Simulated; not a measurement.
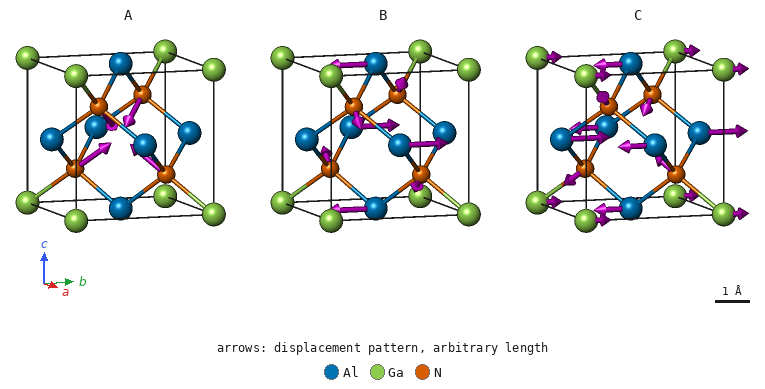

Modes of solid Al$_{3}$GaN$_{4}$ relaxed at 10 GPa, space group P-43m (No. 215), at the zone centre (one member of each degenerate set). The purple arrows give the relative displacements of the atoms. Style: ball-and-stick. Shown: the cell of the calculation, slightly off an axis.

These are results of DFT PBEsol, scalar-relativistic, plane waves, PAW, not measurements.

Frequencies are those without the non-analytic (LO–TO) term.

Question: Give the symmetry species and the selection rules of each.

Answer: A is A₁, Raman-active by symmetry (723 cm⁻¹). B is T₁, silent by symmetry (neither infrared- nor Raman-active) (327 cm⁻¹). C is T₂, infrared- and Raman-active by symmetry (540 cm⁻¹).

Timing: the PBEsol phonon run behind this took 78 s on 2 threads of Intel Xeon Platinum 8488C (Sapphire Rapids), with a peak memory of 1.4 GiB. The host was shared, and the program was a development build.
